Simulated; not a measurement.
Read the following structure.

```
Si P
1.0
     5.68200    0.00000    0.00000
     0.00000    5.68200    0.00000
     0.00000    0.00000    5.68200
Si P
4 8
Cartesian
  0.0000 0.0000 0.0000
  2.8410 0.0000 2.8410
  2.8410 2.8410 0.0000
  0.0000 2.8410 2.8410
  2.1592 2.1592 2.1592
  0.6818 3.5228 5.0002
  5.0002 0.6818 3.5228
  3.5228 5.0002 0.6818
  3.5228 3.5228 3.5228
  5.0002 2.1592 0.6818
  0.6818 5.0002 2.1592
  2.1592 0.6818 5.0002
```

**Give a crystallographic description of this input.**

The structure is one of SiP2. It belongs to space group Pa-3 (No. 205) and has a primitive cubic lattice. It belongs to the family called pyrite. Content of the cell: 4 Si, 8 P (Z = 4). The coordination shell of Si holds six P in a distorted octahedral arrangement at 2.36 Å. Each P atom is coordinated by three Si and one P in a distorted tetrahedral arrangement (2.36 Å to Si, 2.36 Å to P). The bonds build a three-dimensional framework.

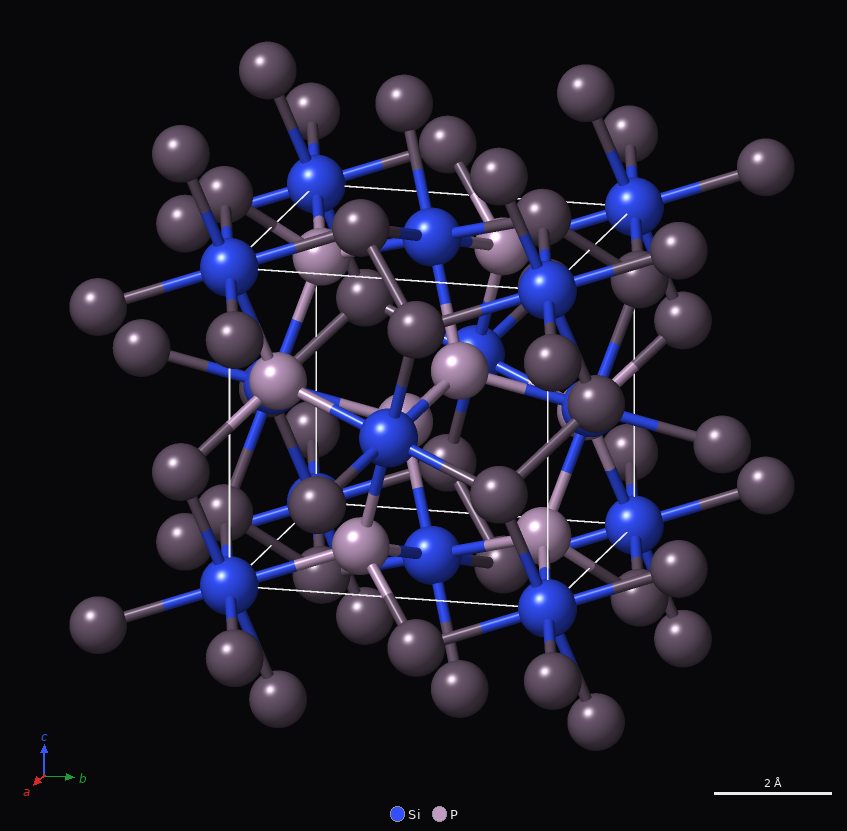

Ball-and-stick drawing of the structure, looking slightly off an axis. The conventional unit cell is outlined; an atom on or near a face, edge or corner is repeated at each equivalent position. Outside the box, the atoms bonded to those within are drawn, in fainter colours.

The model was built from a structure as deposited in the Crystallography Open Database. Earlier steps of the study may have refined or changed the cell and positions. It was run through an electronic-structure code as a DFT input.

At this level of theory the cell isn't at rest (force components up to 0.9 eV/Å), so its distances can differ from those at equilibrium, the more so the softer the solid.

The PBE single point behind this (12 atoms in its input) took 3.3 s of wall time on one thread of Intel Xeon 6975P-C (Granite Rapids), with a peak memory of 0.42 GiB. The command was `dft run input.yaml --threads 1 --pin off --max-ram 2560MiB --backend cpu --events-out ev --progress --plain --runs-dir out`. The host was shared, so the time is rough. The program was a development build.
